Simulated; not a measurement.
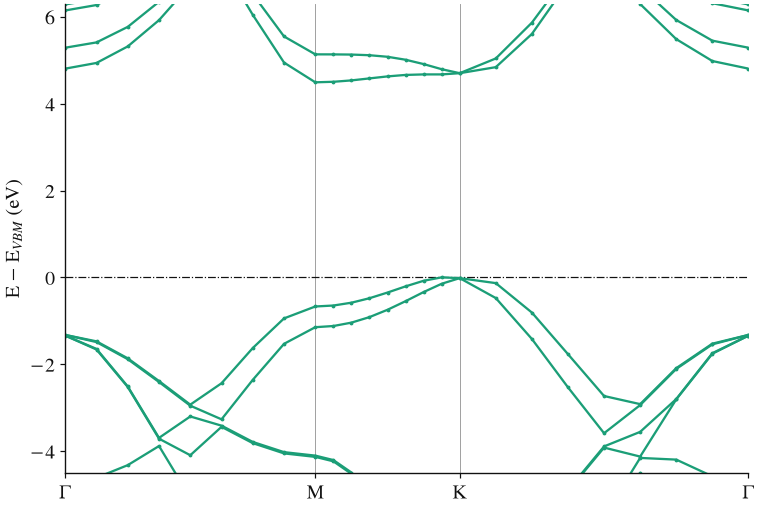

Band structure of BN (slab), 4 atoms in the cell, bilayer, upper layer turned by 180 degrees and shifted by (0.667, 0.333). Method: DFT PBE+D3(BJ), scalar-relativistic, plane waves, PAW, no spin polarisation, 12×12×1 k mesh, 420 eV cutoff. Energies are counted from the top of the valence band.

An insulator. The gap along this path is 4.49 eV and indirect, from the valence-band top between M and K to the conduction-band bottom at M; the smallest direct gap is 4.67 eV, between M and K. The direct gaps are 4.72 eV at K, 6.13 eV at Γ and 5.16 eV at M.

Timing: the PBE+D3(BJ) relaxation behind this (4 atoms in its input) took 14 s of wall time on one thread (processor not recorded). The program was a development build.
